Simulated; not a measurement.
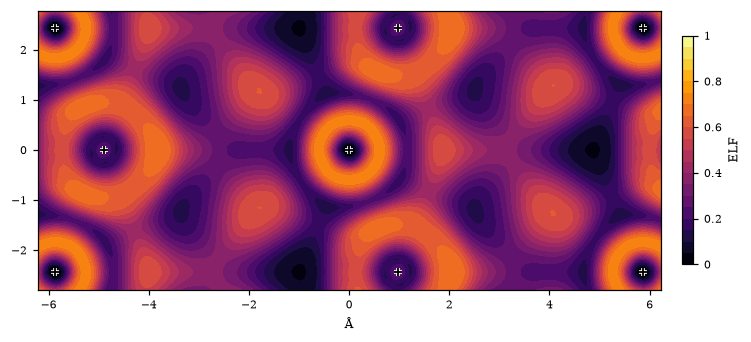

The electron localisation function on a plane through atoms (crosses mark nuclei in the plane).

Theory: Kohn-Sham DFT of a periodic cell, PBEsol, built-in PAW.

Candidates:
A. YC$_{2}$, a = 3.60 Å, b = 3.60 Å, c = 6.06 Å, α = 90.00°, β = 90.00°, γ = 90.00°. Space group I4/mmm; not relaxed (largest force 1.6 eV/Å); computed pressure about 6 GPa in this cell.
B. TaAs, a = 3.44 Å, b = 3.44 Å, c = 11.74 Å, α = 90.00°, β = 90.00°, γ = 90.00°. Space group I4₁md; a structure from a database of computed crystals, not necessarily the ambient phase; computed pressure about −4 GPa in this cell.
C. Bi$_{2}$Pd, a = 4.25 Å, b = 5.67 Å, c = 6.72 Å, α = 101.92°, β = 108.45°, γ = 90.00°. Space group P1; changed on purpose from its base cell (atoms moved at random by about 0.05 A); not relaxed (largest force 0.9 eV/Å).

> Which candidate gave the map?

Candidate B: TaAs on the (110) plane of the conventional cell, which holds Ta and As. Ta–As (2.62 Å): the ELF is about 0.45 at the midpoint.

Wall time of the runs: PBEsol single point (2 runs, 3 to 6 atoms), 1.5 to 68 s each on 1 to 2 threads; PBEsol band structure (4 atoms), 47 s on 2 threads. They ran on various Arm Neoverse and Intel Xeon processors. This isn't a like-for-like benchmark. The hosts were shared, so the times are rough. The program was a development build.
